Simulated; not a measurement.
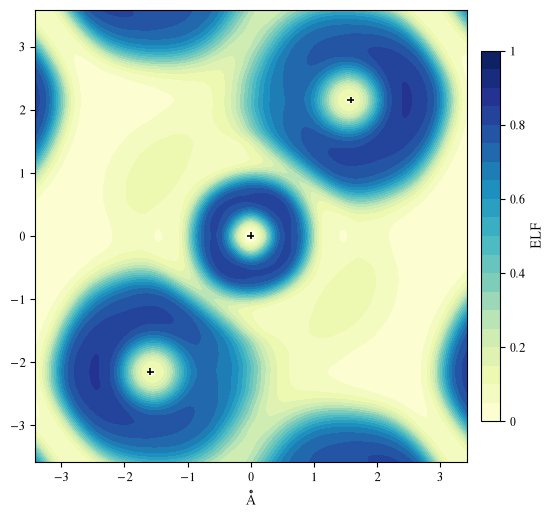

The ELF on a plane through atoms (crosses mark nuclei in the plane).

All numbers below come from DFT PBEsol, scalar-relativistic, plane waves, PAW.

Candidates:
A. MnAs, a = 3.58 Å, b = 3.58 Å, c = 5.33 Å, α = 90.00°, β = 90.00°, γ = 120.00°. Space group P6₃/mmc; a generated structure, not necessarily the stable one; spin-polarised.
B. ZrSe2, a = 3.73 Å, b = 6.14 Å, c = 6.46 Å, α = 90.00°, β = 90.00°, γ = 90.00°. Space group P-3m1.
C. WSe2, a = 3.28 Å, b = 3.28 Å, c = 12.79 Å, α = 90.00°, β = 90.00°, γ = 120.00°. Space group P6₃/mmc; a cell that goes back to a database of computed crystals (as listed there, or changed since), not necessarily the ambient phase.

Q: Which system is this?

A: Candidate B: ZrSe2 on the (100) plane of the calculation cell, which holds Zr and Se. Zr–Se (2.68 Å): the ELF is about 0.45 at the midpoint.

Timing: 3 timed runs behind this (PBEsol single point; inputs of 4 to 6 atoms) took 31 to 77 s of wall time each, on 2 threads of Arm Neoverse V1 or Arm Neoverse V2. The hosts were shared, and the program was a development build.
